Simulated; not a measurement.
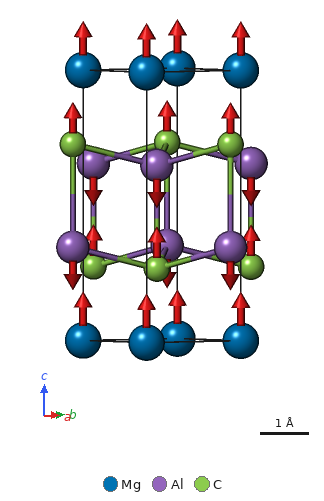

One vibrational mode of solid MgAl2C2 at the zone centre. The red arrows are the displacements of the atoms (eigenvector over the root of the mass), of arbitrary overall length and sign. A ball-and-stick model of the cell of the calculation, seen from a free direction. Only the shorter bonds are drawn.

These are results of an electronic-structure code, DFT LDA, scalar-relativistic, plane waves, PAW, not measurements. Settings: plane-wave cutoff 420 eV; k-point mesh 12 × 12 × 6; occupations fixed; no spin polarisation.

Frequencies are those without the non-analytic (LO–TO) term.

Q: Give the symmetry, activity and frequency of this mode.

A: This is the A₂u mode at 60.7 meV, optical level 5 of 8, counted from below, infrared-active by symmetry. The Mg and C sublattices move against the Al sublattice, along c; the kinetic energy is shared as Al 47 %, Mg 29 %, C 24 %. Its infrared intensity is 13 (D/Å)²/amu.

A run of the LDA phonon calculation behind this took 4.3 min (wall time) on one thread of Arm Neoverse V2, with a peak memory of 1.4 GiB. The host was shared, and the program was a development build.
